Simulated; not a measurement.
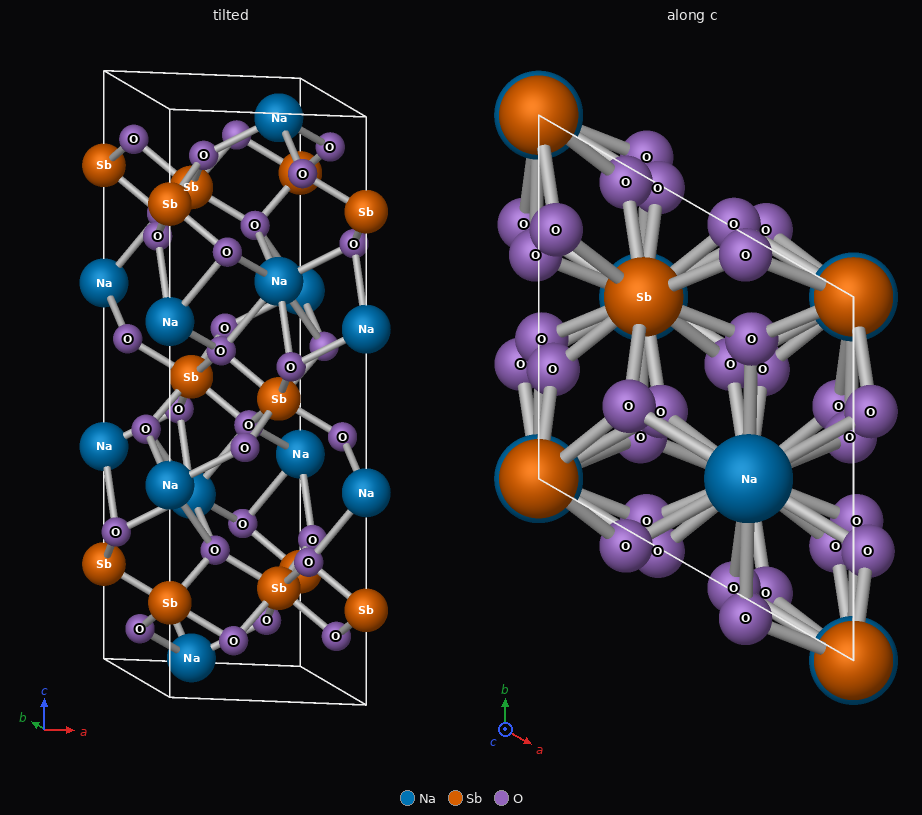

We look at a ball-and-stick model of the crystal slightly off an axis and along the c axis. The lines enclose the conventional unit cell; boundary atoms appear with their images. Cell: a = 5.32 Å, b = 5.32 Å, c = 15.99 Å, α = 90.00°, β = 90.00°, γ = 120.00°.

The model is a structure as deposited in the Crystallography Open Database, scaled to 101.2 % of the listed volume; its atoms and cell weren't optimised. It was run through an electronic-structure code as a DFT input.

Describe the crystal.

Answer. Formula: NaSbO$_{3}$. Its lattice is rhombohedral (trigonal R), its space group R-3 (No. 148). There are 30 atoms in the cell: 6 Na, 6 Sb, 18 O. The Na atoms are each bonded to six O at about 2.3 to 2.6 Å. Around each Sb lie six O in a distorted octahedral arrangement at about 2.0 Å. O is linked to two Na and two Sb (about 2.3 to 2.6 Å to Na, 2.0 Å to Sb). With all bonds counted the structure is a three-dimensional framework. Leaving out the bonds to Na, what remains is SbO3 layers parallel to (001).

Calculation details: DFT, PAW plane waves, r2SCAN, spin-orbit; cutoff 500 eV, k-points about 0.35 Å⁻¹ apart, Gaussian smearing of 0.022 eV, no moments seeded, so the run stays non-magnetic, spinor wavefunctions.

Predict the gap.

Answer. An insulator at this level, with a gap of 3.63 eV on the k-mesh.

List the Bader charges.

Answer. Na +0.89 e; Sb +3.03 e; O -1.31 e.

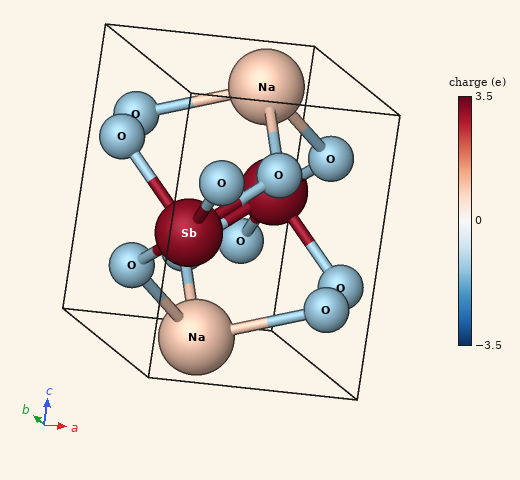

The atoms coloured by those charges. The run's cell of 10 atoms is drawn, so axes and origin can differ from the first picture.

Does the calculation find this structure at rest?

Answer. No. The largest force is 0.26 eV/Å, on O. The pressure is 0.4 GPa, so the cell would expand. The stress isn't hydrostatic: its largest component is 1.0 GPa in size.

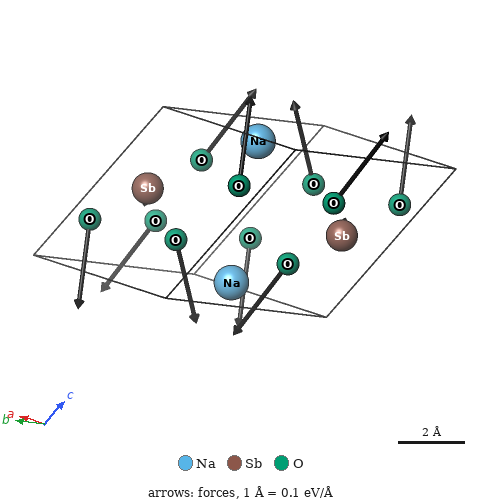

The forces as arrows. The run's cell of 10 atoms is drawn, so axes and origin can differ from the first picture.

Cost: the run behind this (10 atoms in its input) needed 3.7 min of wall time on 4 threads (processor not recorded). The program was a development build.
